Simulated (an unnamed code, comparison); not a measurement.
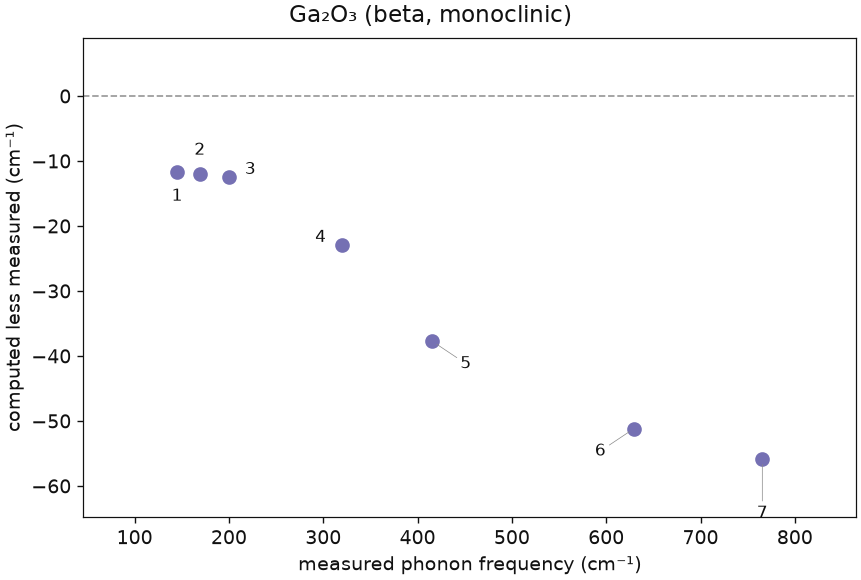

Comparison of calculated and measured values of the phonon frequency for Ga₂O₃ (beta, monoclinic), space group C2/m (No. 12). The deviations are plotted against the measured values. Points: 1 = Bg no.2; 2 = Ag no.2; 3 = Ag no.3; 4 = Ag no.4; 5 = Ag no.6; 6 = Ag no.8; 7 = Ag no.10.

The measurement: Raman spectroscopy; ceramic.

Where a cell is printed it is the start; the values come from the cell relaxed at the level named.

The mean deviation, computed less measured, is −29.1 cm⁻¹ and the mean absolute deviation 29.1 cm⁻¹; every computed value is too low. The values, computed (measured): Bg no.2 133.3 (145.0); Ag no.2 157.0 (169.1); Ag no.3 187.7 (200.2); Ag no.4 296.7 (319.6); Ag no.6 378.1 (415.8); Ag no.8 577.9 (629.1); Ag no.10 709.6 (765.5).

Computed with the unnamed code: density functional and related methods for the ideal system with static nuclei, beside a published experiment.

```tsv
setting	value
method	PBE
wave cutoff	420 eV
k mesh	10x10x6
```

Cell as given: a = 6.293 Å, b = 6.293 Å, c = 5.798 Å, α = 103.41°, β = 103.41°, γ = 27.93°; 10 atoms.

Note: about the measurement of Bg no.2: annealed ceramic; numbering covers the 11 listed peaks, not all Raman-active modes; single crystal gives 146.3; same quantity; the only Raman-active mode in this isolated region, symmetry assigned by order; about the measurement of Ag no.2: annealed ceramic; numbering covers the 11 listed peaks only; implausibly narrow fitted width (0.4); single crystal gives 171.1; same quantity; the only Raman-active mode in this isolated region, symmetry assigned by order; about the measurement of Ag no.3: annealed ceramic; numbering covers the 11 listed peaks, not all Raman-active modes; single crystal gives 201.7; same quantity; an isolated Raman-active mode, symmetry assigned by order; about the measurement of Ag no.4: annealed ceramic; numbering covers the 11 listed peaks, not all Raman-active modes; single crystal gives 321.5; same quantity; the first Raman-active mode above the wide gap beyond 200 cm⁻¹, symmetry assigned by order; about the measurement of Ag no.6: annealed ceramic; numbering covers the 11 listed peaks, not all Raman-active modes; single crystal gives 417.7; same quantity; the only Raman-active mode between the groups near 350 and 475 cm⁻¹; about the measurement of Ag no.8: annealed ceramic; numbering covers the 11 listed peaks, not all Raman-active modes; single crystal gives 633.3; same quantity; the lowest mode of the upper group, set apart from the close pair above it, assigned by order; about the measurement of Ag no.10: annealed ceramic; numbering covers the 11 listed peaks, not all Raman-active modes; single crystal gives 767.2; same quantity; the highest Raman-active mode, well isolated.

Notes kept with the whole set of runs made for this paper; some concern runs or levels that aren't shown here:
- The r2SCAN run 'dielectric' ended as timeout.

Cost: 7 of the runs behind this (unnamed code) took 57 s to 25 min of wall time each (median 67 s), on 4 to 8 threads of Arm Neoverse V2 or Intel Xeon Platinum 8375C (Ice Lake). Among them: r2SCAN cell relaxation (10 atoms), 57 s on 8 threads; PBE+D3(BJ) cell relaxation (10 atoms), 58 s on 8 threads; PBE cell relaxation (10 atoms), 67 s on 4 threads; PBE phonon run, 24 min on 4 threads. Launch command of the longest: `dft run input.yaml --threads 4 --pin off --max-ram 10240MiB --backend cpu --events-out ev --progress --plain --runs-dir out`. This isn't a like-for-like benchmark. The hosts were shared, and the unnamed code was a development build.
